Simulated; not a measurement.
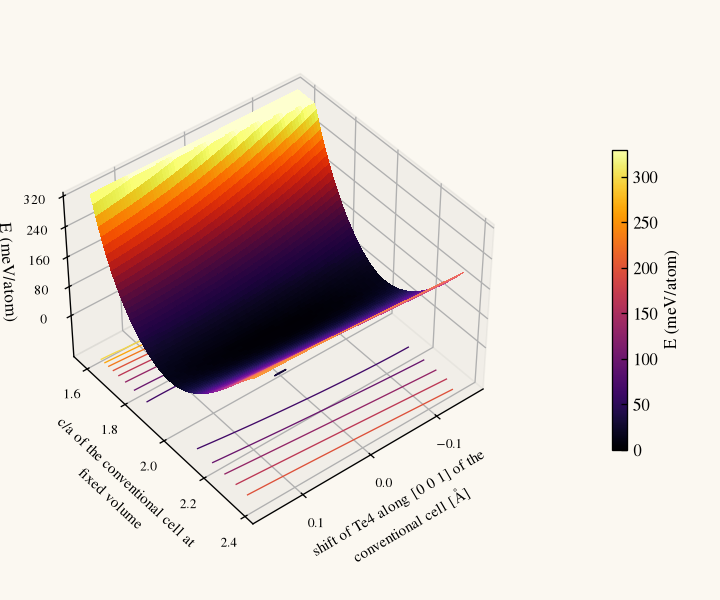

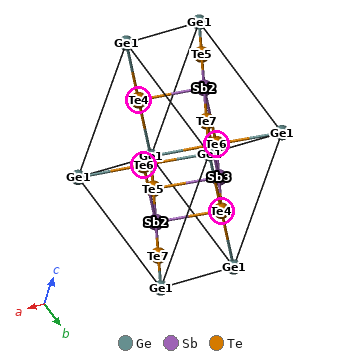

Energy landscape of GeSb₂Te₄ (I-4m2, No. 119; 7 atoms in the cell). The energy is mapped over a free internal coordinate and the cell. The first coordinate is: shift of Te4 along [0 0 1] of the conventional cell, Cartesian (0 0 1), its symmetry partners moved as symmetry demands (measured in the relaxed cell); the second: c/a of the conventional cell at fixed volume. Nothing is relaxed (all other coordinates fixed). The scan uses a 5 × 5 grid. Points are written as (first, second). Energies are in meV/atom, from the lowest grid point. Theory: DFT PBE, scalar-relativistic, plane waves, PAW. Settings: cutoff 420 eV, k-mesh 10×10×10, gaussian smearing 0.15 eV, no spin polarisation.

The picture shows a relief with its contours projected below, the highest walls cut off. Between grid points the surface is interpolated. The second picture is the structure at the lowest point

> Where are the wells?

The lowest grid point is at (0.000 Å, 1.983). The highest grid point, (−0.150 Å, 1.587), lies 524 meV/atom above the lowest.

Each point was launched as `dft run input.yaml --threads 4 --pin off --max-ram 8192MiB --backend cpu --events-out ev --progress --plain --runs-dir out`. The whole map (25 points run) took 29 min on 4 threads of Arm Neoverse N1, on a shared host.

PAW datasets: the set soft_1.
